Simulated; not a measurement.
This input was run:

```
crystal:
  lattice:
    - [11.0092244466, 0.0, 0.0]
    - [-5.5046122233, 9.5342680467, 0.0]
    - [0.0, 0.0, 21.1391883991]
  atoms:
    - { symbol: S, position: [0.1111111111, 0.2222222222, 0.3784440466] }
    - { symbol: S, position: [0.1111111111, 0.5555555556, 0.3784440466] }
    - { symbol: S, position: [0.1111111111, 0.8888888889, 0.3784440466] }
    - { symbol: S, position: [0.4444444444, 0.2222222222, 0.3784440466] }
    - { symbol: S, position: [0.4444444444, 0.5555555556, 0.3784440466] }
    - { symbol: S, position: [0.4444444444, 0.8888888889, 0.3784440466] }
    - { symbol: S, position: [0.7777777778, 0.2222222222, 0.3784440466] }
    - { symbol: S, position: [0.7777777778, 0.5555555556, 0.3784440466] }
    - { symbol: S, position: [0.7777777778, 0.8888888889, 0.3784440466] }
    - { symbol: Sn, position: [-0.0001041389, -9.80317e-05, 0.4486014591] }
    - { symbol: Sn, position: [0.0002137188, 0.3332703339, 0.4485610469] }
    - { symbol: Sn, position: [-0.0001226117, 0.6667743947, 0.4484400033] }
    - { symbol: Sn, position: [0.3334144207, 0.000205632, 0.4484478149] }
    - { symbol: Sn, position: [0.3332681812, 0.3333970767, 0.4486227818] }
    - { symbol: Sn, position: [0.3333960287, 0.6664543685, 0.4485565829] }
    - { symbol: Sn, position: [0.6666951553, -3.10417e-05, 0.448548321] }
    - { symbol: Sn, position: [0.66648076, 0.3332618597, 0.4484528606] }
    - { symbol: Sn, position: [0.6667593891, 0.6667734778, 0.4486002565] }
    - { symbol: S, position: [0.2222355898, 0.11095481, 0.5186426008] }
    - { symbol: S, position: [0.2223593912, 0.4442943797, 0.5186610447] }
    - { symbol: S, position: [0.222351221, 0.7778415499, 0.5184728583] }
    - { symbol: S, position: [0.5555288939, 0.1111252576, 0.518620925] }
    - { symbol: S, position: [0.5557020486, 0.444426473, 0.518642921] }
    - { symbol: S, position: [0.5554894663, 0.7777947005, 0.518678835] }
    - { symbol: S, position: [0.8888720298, 0.1111784023, 0.5186783459] }
    - { symbol: S, position: [0.8888359018, 0.444321075, 0.5184929954] }
    - { symbol: S, position: [0.8888528196, 0.7778127186, 0.5186205123] }
basis:
  ecutwfc: 420
kpoints:
  mp_grid: { grid: [2, 2, 1] }
hamiltonian:
  xc: pbe
  dispersion: d3bj
scf:
  occupations: { method: gaussian, width: 0.05 }
output:
  forces: true
  eigenvalues: true
  write_density: true
  volumetric_format: npy
efield:
  axis: 3
  dipole_correction: true
  ramp_width: 0.04
```

Command:
```bash
dft run input.yaml --threads 4 --pin off --max-ram 10240MiB --backend cpu --events-out ev --progress --plain --runs-dir out
```

What does the potential across the slab give for the band edges against vacuum?

From the vacuum level at the right face the ionisation potential is 6.77 eV and the electron affinity 5.20 eV; the left face gives the same. The slab's gap, their difference before rounding, is 1.58 eV. The two vacuum levels agree, so the slab has no net dipole along its normal. The outermost atoms are 3.0 Å apart, which leaves 18.2 Å of vacuum in a cell 21.1 Å high.

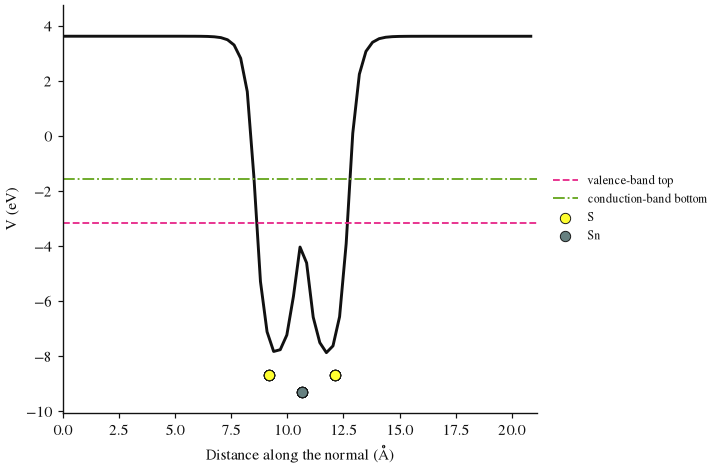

Plane-averaged electrostatic potential energy of an electron across the slab; circles at the bottom mark the heights of the atoms.

Time and hardware: the PBE+D3(BJ) single point behind this (27 atoms in its input) took 25 s of wall time on 4 threads of Arm Neoverse V2, with a peak memory of 6.1 GiB. The host was shared, so the time is rough. The program was a development build.
